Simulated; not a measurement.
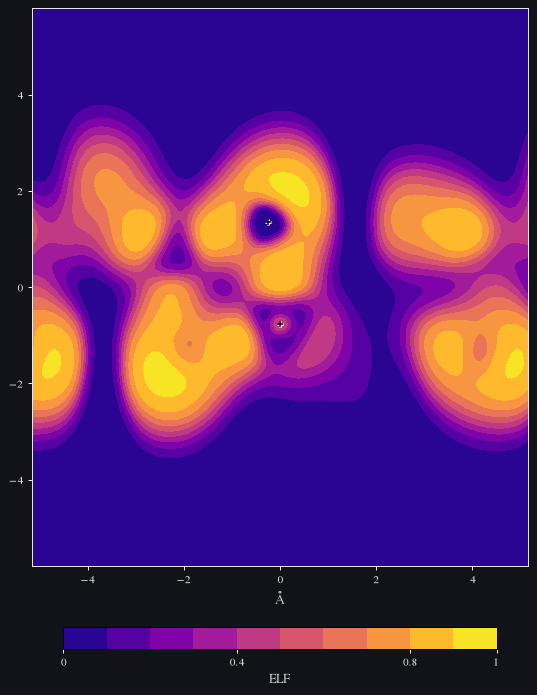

The ELF on a plane through atoms (crosses mark nuclei in the plane).

Method: DFT PBE+D3(BJ), scalar-relativistic, plane waves, PAW.

Candidates:
A. Te2Pd, a = 4.05 Å, b = 4.05 Å, c = 5.05 Å, α = 90.00°, β = 90.00°, γ = 120.00°. Space group P-3m1.
B. SiS2 (slab), a = 5.87 Å, b = 7.62 Å, c = 32.15 Å, α = 90.00°, β = 90.00°, γ = 90.00°. 

### Which candidate gave the map?

Candidate B: SiS2 on the (110) plane of the calculation cell, a cut from vacuum to vacuum, which holds Si and S. Si–S (2.14 Å): the ELF peaks at about 0.90 between the atoms; a covalent bond.

Timing: of two timed runs behind this (PBE+D3(BJ) single point), the shorter needed 37 s of wall time and the longer 46 s, on 1 to 2 threads of AMD EPYC 9R45 (Zen 5), where recorded. Some shared hosts; development build.
